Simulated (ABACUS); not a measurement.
## ZnSe: geometry relaxation (part 2 of 2)

Continued. System: ZnSe (F-43m, 2 atoms in the cell). Method: Kohn-Sham DFT of a periodic cell, HLE16, SG15 ONCV 1.2 PBE, no spin polarisation (ABACUS 3.10.1); cutoff 1183.69 eV, 6×6×6 k-mesh, fermi-dirac of 0.05 eV. The structure derives from an entry of the Crystallography Open Database.

Geometry of the input (Å; fractional positions):
```
0.0000  2.8338  2.8338
2.8338  0.0000  2.8338
2.8338  2.8338  0.0000
Se 0.7500  0.7500  0.7500
Zn 0.0000  0.0000  0.0000
```

## The program's output, continued
```
----------------------------------------------------------
     Energy           Rydberg                 eV
----------------------------------------------------------
 E_KohnSham     -429.4582416754      -5843.0791398466
 E_Harris       -429.4504292056      -5842.9728457414
 E_Fermi        0.4518721096         6.1480354580
----------------------------------------------------------

 PW ALGORITHM --------------- ION=   1  ELEC=   7--------------------------------

 Density error is 3.95342393365e-08
                          Error Threshold = 2.73869140892e-09
----------------------------------------------------------
     Energy           Rydberg                 eV
----------------------------------------------------------
 E_KohnSham     -429.4582436139      -5843.0791662207
 E_Harris       -429.4569862297      -5843.0620586318
 E_Fermi        0.4520186581         6.1500293524
----------------------------------------------------------

 PW ALGORITHM --------------- ION=   1  ELEC=   8--------------------------------

 Density error is 7.63303711155e-10
                          Error Threshold = 1.52054766679e-10
----------------------------------------------------------
     Energy           Rydberg                 eV
----------------------------------------------------------
 E_KohnSham     -429.4582438094      -5843.0791688814
 E_KS(sigma->0) -429.4582438094      -5843.0791688814
 E_Harris       -429.4580755611      -5843.0768797458
 E_band         -55.1672462554       -750.5888920421
 E_one_elec     -359.1373516111      -4886.3143465410
 E_Hartree      186.1065666402       2532.1097415236
 E_xc           -51.8129711550       -704.9516380177
 E_Ewald        -204.6144876835      -2783.9229258463
 E_entropy(-TS) -0.0000000000        -0.0000000000
 E_descf        0.0000000000         0.0000000000
 E_exx          0.0000000000         0.0000000000
 E_Fermi        0.4520172933         6.1500107836
----------------------------------------------------------

 charge density convergence is achieved
 final etot is -5843.0791689 eV
 EFERMI = 6.1500107836 eV

 STATE ENERGY(eV) AND OCCUPATIONS    NSPIN == 1
[... levels at 4 further k points ...]

------------------------------------------------------------------------------------------
 TOTAL-FORCE (eV/Angstrom)
------------------------------------------------------------------------------------------
                       Se1         0.0000000000         0.0000000000         0.0000000000
                       Zn1         0.0000000000         0.0000000000         0.0000000000
------------------------------------------------------------------------------------------

----------------------------------------------------------------
 TOTAL-STRESS (KBAR)
----------------------------------------------------------------
       -20.1458756230        -0.0000000000        -0.0000000000
         0.0000000000       -20.1458756230        -0.0000000000
         0.0000000000        -0.0000000000       -20.1458756230
----------------------------------------------------------------
 TOTAL-PRESSURE: -20.145876 KBAR

 Largest gradient in force is 0.000000 eV/A.
 Threshold is 0.010000 eV/A.

 Largest gradient in stress is 20.145876 kbar.
 Threshold is 1.000000 kbar.

 Relaxation is not converged yet!
DIRECT COORDINATES
    atom                   x                   y                   z     mag                  vx                  vy                  vz
taud_Se1            0.7500000000        0.7500000000        0.7500000000  0.0000        0.0000000000        0.0000000000        0.0000000000
taud_Zn1            0.0000000000        0.0000000000        0.0000000000  0.0000        0.0000000000        0.0000000000        0.0000000000

                          Volume (Bohr^3) = 294.143331
                             Volume (A^3) = 43.587493

 Lattice vectors: (Cartesian coordinate: in unit of a_0)
            +0.000000           +2.793256           +2.793256
            +2.793256           +0.000000           +2.793256
            +2.793256           +2.793256           +0.000000
 Reciprocal vectors: (Cartesian coordinate: in unit of 2 pi/a_0)
            -0.179003           +0.179003           +0.179003
            +0.179003           -0.179003           +0.179003
            +0.179003           +0.179003           -0.179003

 -------------------------------------------
 STEP OF RELAXATION : 2
 -------------------------------------------

[... set-up of the moved cell ...]

 PW ALGORITHM --------------- ION=   2  ELEC=   1--------------------------------
 Notice: Threshold on eigenvalues was too large.
 hsover_error=0.260000 > DRHO=0.000593
 Origin diag ethr = 0.010000
 New diag ethr = 0.000002

 Density error is 0.000305412475
                          Error Threshold = 0.000002281142
----------------------------------------------------------
     Energy           Rydberg                 eV
----------------------------------------------------------
 E_KohnSham     -429.4589154575      -5843.0883071221
 E_Harris       -429.3763774433      -5841.9653198272
 E_Fermi        0.5114202437         6.9582293864
----------------------------------------------------------

[... 4 further cycles ...]
 PW ALGORITHM --------------- ION=   2  ELEC=   6--------------------------------

 Density error is 0.000000006872
                          Error Threshold = 0.000000000212
----------------------------------------------------------
     Energy           Rydberg                 eV
----------------------------------------------------------
 E_KohnSham     -429.4589776305      -5843.0891530295
 E_KS(sigma->0) -429.4589776305      -5843.0891530295
 E_Harris       -429.4576735457      -5843.0714100453
 E_band         -54.2696438652       -738.3763849973
 E_one_elec     -354.0888532354      -4817.6260022874
 E_Hartree      184.0556839456       2504.2060509469
 E_xc           -51.8413795708       -705.3381543443
 E_Ewald        -207.5844287698      -2824.3310473448
 E_entropy(-TS) -0.0000000000        -0.0000000000
 E_descf        0.0000000000         0.0000000000
 E_exx          0.0000000000         0.0000000000
 E_Fermi        0.5120413918         6.9666805401
----------------------------------------------------------

 charge density convergence is achieved
 final etot is -5843.08915302951 eV
 EFERMI = 6.96668054012 eV

 STATE ENERGY(eV) AND OCCUPATIONS    NSPIN == 1
[... levels at 4 further k points ...]

------------------------------------------------------------------------------------------
 TOTAL-FORCE (eV/Angstrom)
------------------------------------------------------------------------------------------
                       Se1         0.0000000000         0.0000000000         0.0000000000
                       Zn1         0.0000000000         0.0000000000         0.0000000000
------------------------------------------------------------------------------------------

----------------------------------------------------------------
 TOTAL-STRESS (KBAR)
----------------------------------------------------------------
         4.7520419955        -0.0000000000         0.0000000000
        -0.0000000000         4.7520419955         0.0000000000
        -0.0000000000         0.0000000000         4.7520419955
----------------------------------------------------------------
 TOTAL-PRESSURE: 4.752042 KBAR

 Largest gradient in force is 0.000000 eV/A.
 Threshold is 0.010000 eV/A.

 Largest gradient in stress is 4.752042 kbar.
 Threshold is 1.000000 kbar.

 Relaxation is not converged yet!
DIRECT COORDINATES
    atom                   x                   y                   z     mag                  vx                  vy                  vz
taud_Se1            0.7500000000        0.7500000000        0.7500000000  0.0000        0.0000000000        0.0000000000        0.0000000000
taud_Zn1            0.0000000000        0.0000000000        0.0000000000  0.0000        0.0000000000        0.0000000000        0.0000000000

                          Volume (Bohr^3) = 296.336599
                             Volume (A^3) = 43.912501

 Lattice vectors: (Cartesian coordinate: in unit of a_0)
            +0.000000           +2.800182           +2.800182
            +2.800182           +0.000000           +2.800182
            +2.800182           +2.800182           -0.000000
 Reciprocal vectors: (Cartesian coordinate: in unit of 2 pi/a_0)
            -0.178560           +0.178560           +0.178560
            +0.178560           -0.178560           +0.178560
            +0.178560           +0.178560           -0.178560

 -------------------------------------------
 STEP OF RELAXATION : 3
 -------------------------------------------

[... set-up of the moved cell ...]

 PW ALGORITHM --------------- ION=   3  ELEC=   1--------------------------------
 Notice: Threshold on eigenvalues was too large.
 hsover_error=0.260000 > DRHO=0.000343
 Origin diag ethr = 0.010000
 New diag ethr = 0.000001

 Density error is 0.000416505795
                          Error Threshold = 0.000001320106
----------------------------------------------------------
     Energy           Rydberg                 eV
----------------------------------------------------------
 E_KohnSham     -429.4589296036      -5843.0884995892
 E_Harris       -429.5542081865      -5844.3848312152
 E_Fermi        0.5023713469         6.8351128300
----------------------------------------------------------

[... 4 further cycles ...]
 PW ALGORITHM --------------- ION=   3  ELEC=   6--------------------------------

 Density error is 0.000000009343
                          Error Threshold = 0.000000000245
----------------------------------------------------------
     Energy           Rydberg                 eV
----------------------------------------------------------
 E_KohnSham     -429.4590106586      -5843.0896023995
 E_KS(sigma->0) -429.4590106586      -5843.0896023995
 E_Harris       -429.4605509977      -5843.1105597888
 E_band         -54.4235607251       -740.4705313108
 E_one_elec     -354.9601989194      -4829.4812685167
 E_Hartree      184.4084681077       2509.0059257159
 E_xc           -51.8362493057       -705.2683535066
 E_Ewald        -207.0710305412      -2817.3459060922
 E_entropy(-TS) -0.0000000000        -0.0000000000
 E_descf        0.0000000000         0.0000000000
 E_exx          0.0000000000         0.0000000000
 E_Fermi        0.5016001511         6.8246201727
----------------------------------------------------------

 charge density convergence is achieved
 final etot is -5843.08960239951 eV
 EFERMI = 6.82462017272 eV

 STATE ENERGY(eV) AND OCCUPATIONS    NSPIN == 1
 1/4 kpoint (Cartesian) = 0.00000 0.00000 0.00000 (4279 pws)
       1    -123.319555       0.009259
       2     -77.242823       0.009259
       3     -77.242823       0.009259
       4     -77.242823       0.009259
       5      -7.891540       0.009259
       6      -3.566587       0.009259
       7      -3.566587       0.009259
       8      -3.566587       0.009259
       9      -3.352940       0.009259
      10      -3.352940       0.009259
      11       5.163437       0.009259
      12       5.163437       0.009259
      13       5.163437       0.009259
      14       8.070800       0.000000
      15      12.064538       0.000000
      16      12.064538       0.000000
      17      12.064538       0.000000

 2/4 kpoint (Cartesian) = 0.02976 0.02976 0.02976 (4228 pws)
       1    -123.319539       0.074074
       2     -77.242822       0.074074
       3     -77.242810       0.074074
       4     -77.242810       0.074074
       5      -7.738700       0.074074
       6      -3.550841       0.074074
       7      -3.550841       0.074074
       8      -3.508863       0.074074
       9      -3.353259       0.074074
      10      -3.353259       0.074074
      11       3.575089       0.074074
      12       4.953687       0.074074
      13       4.953687       0.074074
      14       9.066958       0.000000
      15      12.331024       0.000000
      16      12.452807       0.000000
      17      12.452807       0.000000

 3/4 kpoint (Cartesian) = 0.05952 0.05952 0.05952 (4206 pws)
       1    -123.319534       0.074074
       2     -77.242868       0.074074
       3     -77.242808       0.074074
       4     -77.242808       0.074074
       5      -7.409537       0.074074
       6      -3.523993       0.074074
       7      -3.523993       0.074074
       8      -3.348526       0.074074
       9      -3.348526       0.074074
      10      -3.308276       0.074074
      11       1.510995       0.074074
      12       4.589615       0.074074
      13       4.589615       0.074074
      14       9.189397       0.000000
      15      12.728060       0.000000
      16      12.728060       0.000000
      17      14.338413       0.000000

 4/4 kpoint (Cartesian) = 0.08928 0.08928 0.08928 (4236 pws)
       1    -123.319541       0.037037
       2     -77.242909       0.037037
       3     -77.242821       0.037037
       4     -77.242821       0.037037
       5      -7.232134       0.037037
       6      -3.513689       0.037037
       7      -3.513689       0.037037
       8      -3.342659       0.037037
       9      -3.342659       0.037037
      10      -3.123496       0.037037
      11       0.581060       0.037037
      12       4.428059       0.037037
      13       4.428059       0.037037
      14       9.047139       0.000000
      15      12.638772       0.000000
      16      12.638772       0.000000
      17      15.754206       0.000000

------------------------------------------------------------------------------------------
 TOTAL-FORCE (eV/Angstrom)
------------------------------------------------------------------------------------------
                       Se1         0.0000000000         0.0000000000         0.0000000000
                       Zn1         0.0000000000         0.0000000000         0.0000000000
------------------------------------------------------------------------------------------

----------------------------------------------------------------
 TOTAL-STRESS (KBAR)
----------------------------------------------------------------
        -0.3517822492        -0.0000000000         0.0000000000
        -0.0000000000        -0.3517822492         0.0000000000
        -0.0000000000         0.0000000000        -0.3517822492
----------------------------------------------------------------
 TOTAL-PRESSURE: -0.351782 KBAR

 Largest gradient in force is 0.000000 eV/A.
 Threshold is 0.010000 eV/A.

 Largest gradient in stress is 0.351782 kbar.
 Threshold is 1.000000 kbar.

 Relaxation is converged!

 --------------------------------------------
 !FINAL_ETOT_IS -5843.0896023995137512 eV
 --------------------------------------------
```

## Trajectory as extended XYZ (Å, eV, eV/Å), 3 frames, from step=0 to step=2
```
2
Lattice="0.0000 2.8338 2.8338 2.8338 0.0000 2.8338 2.8338 2.8338 0.0000" Properties=species:S:1:pos:R:3:forces:R:3 step=0 energy=-5843.07917 pressure_GPa=-2.01
Se    4.2507    4.2507    4.2507    0.0000   0.0000   0.0000
Zn    0.0000    0.0000    0.0000    0.0000   0.0000   0.0000
2
Lattice="0.0000 2.7933 2.7933 2.7933 0.0000 2.7933 2.7933 2.7933 0.0000" Properties=species:S:1:pos:R:3:forces:R:3 step=1 energy=-5843.08915 pressure_GPa=0.48
Se    4.1899    4.1899    4.1899    0.0000   0.0000   0.0000
Zn    0.0000    0.0000    0.0000    0.0000   0.0000   0.0000
2
Lattice="0.0000 2.8002 2.8002 2.8002 0.0000 2.8002 2.8002 2.8002 -0.0000" Properties=species:S:1:pos:R:3:forces:R:3 step=2 energy=-5843.08960 pressure_GPa=-0.04
Se    4.2003    4.2003    4.2003    0.0000   0.0000   0.0000
Zn    0.0000    0.0000    0.0000    0.0000   0.0000   0.0000
```

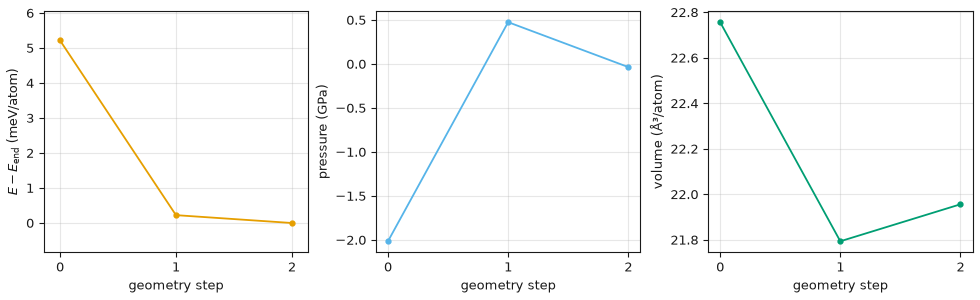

*Progress of the relaxation, step by step (steps are counted from 0).*

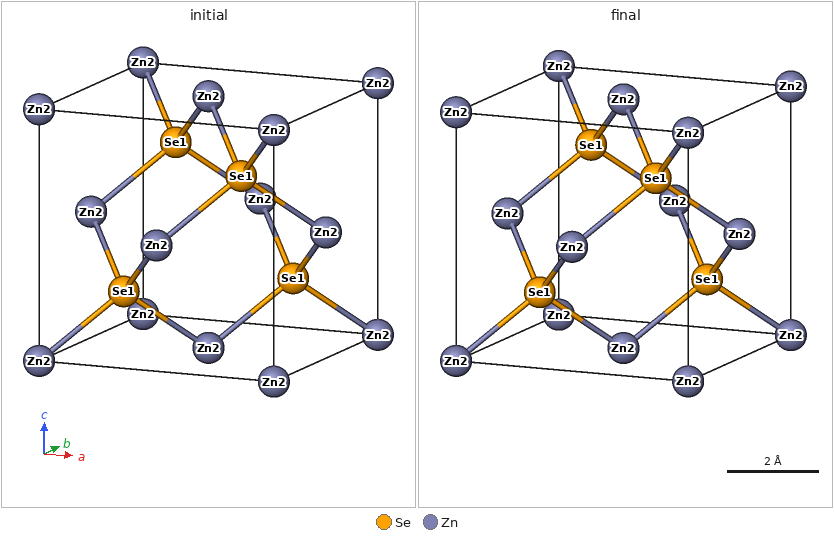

*Before (left) and after (right) the relaxation, at one scale (ball-and-stick view of the cell 4 times as large as that of the calculation, set on its symmetry axes, seen slightly off an axis).*

The energy falls by 5.2 meV per atom in 2 geometry steps. All forces vanish by symmetry, so only the cell relaxes. Pressure: −2.01 GPa at the start and −0.04 GPa at the end. The atoms keep their places relative to the cell (all moves are under 0.005 Å). The volume changes by −3.5 %, with a = b = c 5.668 → 5.600 Å (−1.2 %). Among the contacts that change: Se1–Zn2 2.454 → 2.425 Å. The space group stays F-43m (No. 216). (Atoms are counted from 1 in the order of the input.)

## Summary

| quantity | value |
| --- | --- |
| outcome | converged |
| space group (tolerance 0.01 Å) | F-43m (216) |
| electrons treated | 26 |
| free energy | −5843.0896 eV |
| Fermi energy | 6.825 eV |
| gap on the k-point mesh | 2.91 eV |
| pressure | −0.04 GPa |
| final volume | 43.91 Å³ |
| largest force (length of the vector) at the end | under 0.001 eV/Å |
| final cell | a = 3.960 Å, b = 3.960 Å, c = 3.960 Å, α = 60.00°, β = 60.00°, γ = 60.00° |
| hardware | 4 threads of Intel Xeon @ 2.90GHz (Ice Lake), 16 GiB of memory available, shared host |
